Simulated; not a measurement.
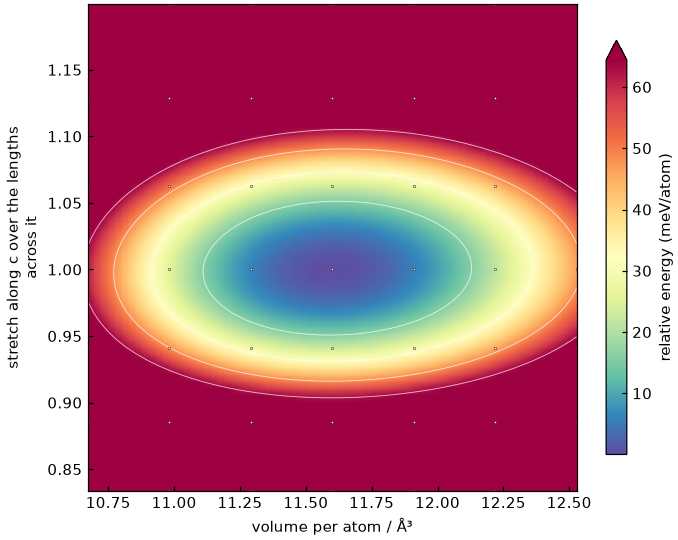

ZrO2 (Pca2_1, No. 29; 12 atoms in the cell). 
- The energy is mapped over volume and the cell's shape.
- First axis: volume per atom. Second axis: stretch along c over the lengths across it, relative to the relaxed cell.
- Nothing is relaxed (fractional coordinates fixed).
- The scan uses a 7 × 7 grid.
- Points are written as (first, second).
- Energies: meV/atom, counted from the lowest grid point.
- Computed with DFT PBE, scalar-relativistic, plane waves, PAW. Settings: cutoff 520 eV, k-mesh 6×6×6, gaussian smearing 0.05 eV, no spin polarisation.

In the figure: a smooth colour map with a few white contour lines, dots at the grid points, one colour for all values above the top of the scale. Between grid points the surface is interpolated.

Q: Where is the minimum, and how stiff is the well along each coordinate?

A: The interpolated minimum is at volume per atom ≈ 11.60 Å³, the second coordinate ≈ 1.000. The curvatures there are about 1.5 eV/(Å³)² and 152 eV, with a cross term of about −0.5 eV/Å³ (per cell of 12 atoms). Round the minimum the two coordinates are nearly uncoupled.

PAW datasets: the set soft_1.

The run behind this (12 atoms in its input) took 28 min of wall time on 4 threads of Arm Neoverse N1. The command was `dft run input.yaml --threads 4 --pin off --max-ram 8192MiB --backend cpu --events-out ev --progress --plain --runs-dir out`. The host was shared with other jobs. The program was a development build.
